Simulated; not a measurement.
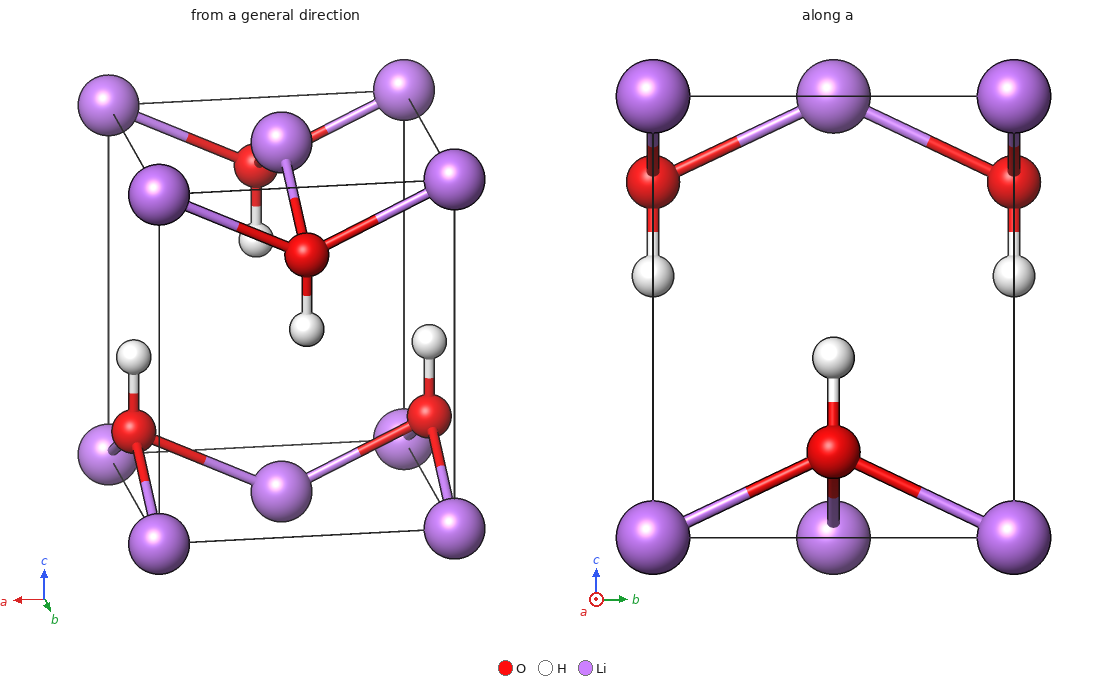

Shown here is a ball-and-stick view of the crystal, taken from a general direction and along the a axis. The wireframe shows the conventional unit cell.

A stick is drawn for H–O up to 1.27 Å, Li–O up to 2.45 Å (cut-off distances).

Which compound is drawn?

Answer. LiHO. The cell holds 2 Li, 2 H, 2 O, counting shared atoms by their share.

How many neighbours does H have, and of what kind?

Answer. One O.

In how many dimensions do the bonds extend?

Answer. The bonds build LiHO layers parallel to (001).

The picture shows a structure as deposited in the Crystallography Open Database, scaled to 97.8 % of the listed volume; the geometry isn't optimised. A calculation with the program used it as input.

At this level of theory the cell isn't at rest (compressed, at 7 GPa and force components up to 3.0 eV/Å), so its distances can differ from those at equilibrium, the more so the softer the solid.

Run time: the run behind this (6 atoms in its input) took 57 s (wall time) on one thread (processor not recorded). The program was a development build.
